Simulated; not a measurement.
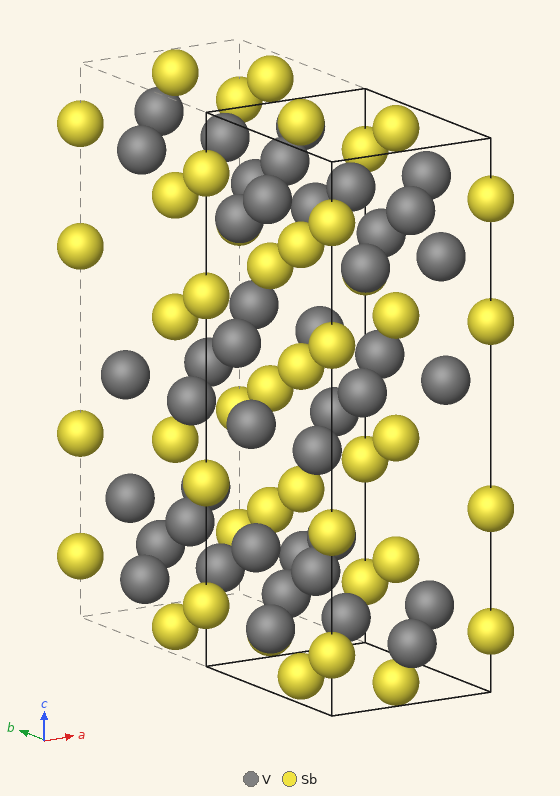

Spheres-only drawing of the structure, looking from a general direction. Shown are 1×2×1 repeats of the conventional unit cell, one of them outlined in solid lines. Cell: a = 5.505 Å, b = 5.505 Å, c = 20.327 Å, α = 90.00°, β = 90.00°, γ = 120.00°.

- The solid is V$_{3}$Sb$_{2}$.
- The lattice is rhombohedral (trigonal R) and the space group R-3m (No. 166).
- Cell content 18 V, 12 Sb; Z = 6.

Starting structure: a structure listed in the Materials Project. Earlier steps of the study may have refined or changed the cell and positions. An electronic-structure calculation with the program was run on it.

Cost: the PBE single point behind this took 37 s (wall time) on 4 threads of Intel Xeon 6975P-C (Granite Rapids). Shared host; development build.
